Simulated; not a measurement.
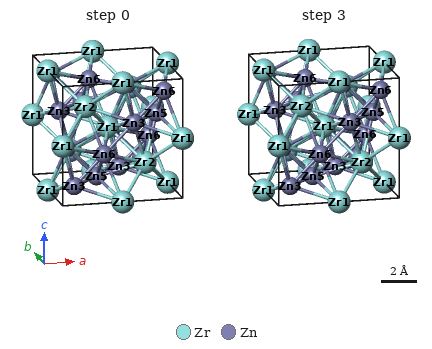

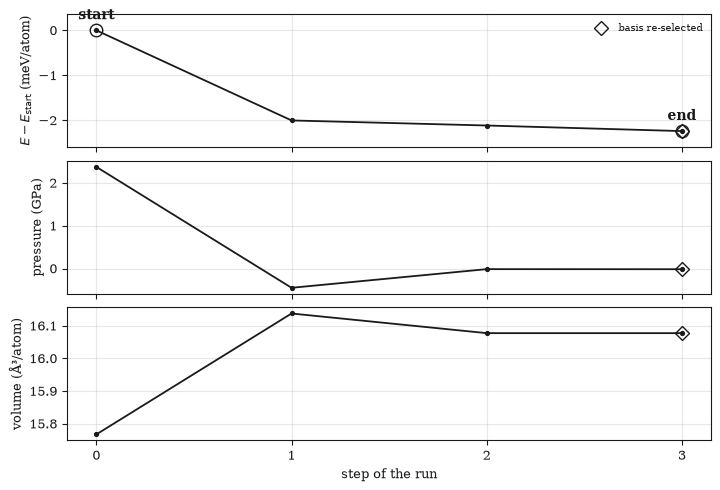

First and last geometry of a relaxation of crystalline ZrZn$_{2}$ (a generated structure, set up in Fd-3m), with the history of the run. Style: ball-and-stick. Shown: the conventional cell (4 times the calculation's cell), slightly off an axis. Lengths and directions refer to the drawn axes.

Case: Hf → Zr on all its sites, cell and atoms relaxed.

These are results of DFT PBEsol, scalar-relativistic, plane waves, PAW, not measurements. Settings: plane-wave cutoff 420 eV; k-point mesh 8 × 8 × 8; occupations gaussian; smearing width 0.1 eV; no spin polarisation; cell and atoms relaxed; force threshold 0.01 eV/Å; at most 60 steps.

Q: What do the curves and the structures tell?

A: It converged. The atoms keep their places relative to the cell (all moves are under 0.005 Å). The volume changes by +2.0 %, with a = b = c 7.233 → 7.280 Å (+0.7 %). Among the contacts that change: Zr–Zr 3.132 → 3.152 Å, Zn–Zr 2.999 → 3.018 Å, Zn–Zn 2.557 → 2.574 Å. The space group stays Fd-3m (No. 227). The energy falls by 2.2 meV per atom in 2 accepted moves (3 points after the start). All forces vanish by symmetry, so only the cell relaxes. The pressure goes from 2.37 to −0.02 GPa. At 1 point the geometry stayed and the basis and grid were re-selected for the new cell (energy shift of 0.1 meV per atom at most each time). The run took 37 s on 1 thread of Arm Neoverse V1 (shared host), peak memory 0.42 GiB.
